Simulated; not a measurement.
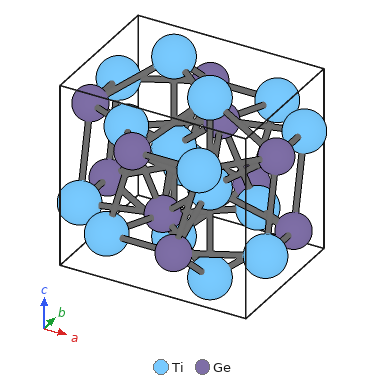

System: Ti₅Ge₃, space group P6_3/mcm (No. 193). The picture shows the conventional cell.

Structure:
```
CELL_PARAMETERS angstrom
7.54768 0.00000 0.00000
-3.77384 6.53648 0.00000
0.00000 0.00000 5.19574
ATOMIC_POSITIONS crystal
Ti 0.33333 0.66667 0.00000
Ti 0.66667 0.33333 0.50000
Ti 0.66667 0.33333 0.00000
Ti 0.33333 0.66667 0.50000
Ti 0.25124 0.00000 0.25000
Ti 0.25124 0.25124 0.75000
Ti 0.00000 0.25124 0.25000
Ti 0.74876 0.00000 0.75000
Ti 0.74876 0.74876 0.25000
Ti 0.00000 0.74876 0.75000
Ge 0.61088 0.00000 0.25000
Ge 0.61088 0.61088 0.75000
Ge 0.00000 0.61088 0.25000
Ge 0.38912 0.00000 0.75000
Ge 0.38912 0.38912 0.25000
Ge 0.00000 0.38912 0.75000
```

How it was computed, with an electronic-structure code: third-order Birch-Murnaghan fit to density functional energies at scaled volumes of the given relaxed cell, shape and atoms relaxed at each volume (as far as symmetry leaves them free); energies count from the fitted minimum; plane waves with PAW datasets, Γ-centred k mesh. Level: r2SCAN, no spin polarisation.

```
       setting     value
   wave cutoff    500 eV
        k mesh     6×6×8
   occupations  Gaussian
smearing width    0.1 eV
```

Predict the energy above the minimum against volume. The volume takes the values 14.098, 14.579, 15.060, 15.540, 16.021, 16.501, 16.982, 17.623 Å³/atom.

A third-order Birch–Murnaghan fit gives V0 = 16.02 Å³/atom, B0 = 138 GPa and B′ = 4.3. The energy above the minimum is 124.1 meV/atom at volume 14.098 Å³/atom and 58.5 meV/atom at 17.623 Å³/atom; the lowest computed point is at volume 16.021 Å³/atom (0.0 meV/atom), and no other minimum shows. The solid is metallic at every point.

| volume (Å³/atom) | energy above the minimum (meV/atom) |
| --- | --- |
| 14.098 | 124.1 |
| 14.579 | 65.8 |
| 15.060 | 27.6 |
| 15.540 | 6.5 |
| 16.021 | 0.0 |
| 16.501 | 6.0 |
| 16.982 | 22.6 |
| 17.623 | 58.5 |

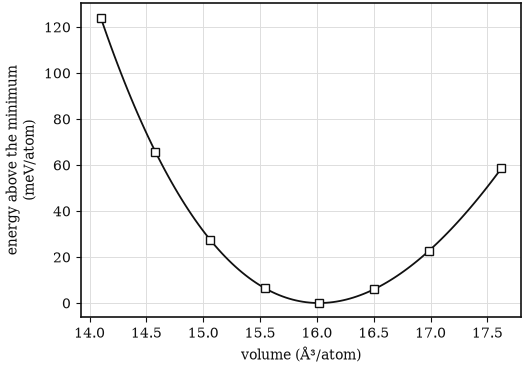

Wall-clock times with 16 atoms in the input, where recorded: r2SCAN cell relaxation, 92 s; r2SCAN fixed-volume relaxation (7 runs), 2 to 2.9 min each. They ran on 4 threads of virtual AMD Turin (Zen 5). Launch command: `dft run input.yaml --threads 4 --pin off --max-ram 10240MiB --backend cpu --events-out ev --progress --plain --runs-dir out`. This isn't a like-for-like benchmark. The hosts were shared, and the program was a development build.
